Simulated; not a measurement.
System: ScCu₂, space group I4/mmm (No. 139).

Structure:
```
CELL_PARAMETERS angstrom
3.25009 0.00000 0.00000
0.00000 3.25009 0.00000
0.00000 0.00000 8.24621
ATOMIC_POSITIONS crystal
Sc 0.00000 0.00000 0.00000
Sc 0.50000 0.50000 0.50000
Cu 0.50000 0.50000 0.17414
Cu 0.00000 0.00000 0.32586
Cu 0.00000 0.00000 0.67414
Cu 0.50000 0.50000 0.82586
```

Method: energy, stress and cell of a relaxed crystal along a series of strains, atoms and what the cell freedom names relaxed within the symmetry; plane waves with PAW datasets, Γ-centred k mesh; energies extrapolated to zero smearing. Level: PBEsol, no spin polarisation.

- wave cutoff: 420 eV
- k mesh: 12×12×6
- occupations: Gaussian
- smearing width: 0.1 eV
- strain kind: uniaxial along c
- cell freedom: lengths a and b free, angles held

Predict the energy change against strain. The strain takes the values −4.5, −3.0, −1.5, 0.0, 1.5, 3.0, 4.5 %.

The energy rises on both sides of the starting structure, which is therefore the lowest of these points. The energy change is 12.64 meV/atom at strain −4.5 % and 9.31 meV/atom at 4.5 %; the lowest computed point is at strain 0.0 % (0.00 meV/atom), and no other minimum shows. The solid is metallic at every point.

| strain (%) | energy change (meV/atom) |
| --- | --- |
| −4.5 | 12.64 |
| −3.0 | 5.17 |
| −1.5 | 1.19 |
| 0.0 | 0.00 |
| 1.5 | 1.09 |
| 3.0 | 4.25 |
| 4.5 | 9.31 |

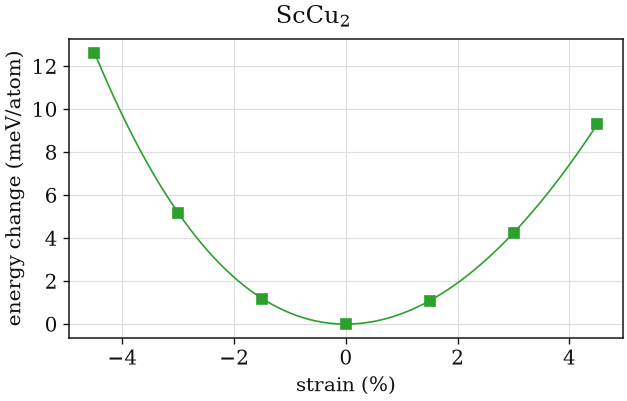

Wall times with 6 atoms in the input: PBEsol single point, 30 s; PBEsol cell relaxation (6 runs), 83 s to 1.9 min each. They ran on one thread (processor not recorded). The times give a sense of scale, and aren't a controlled comparison. The program was a development build.
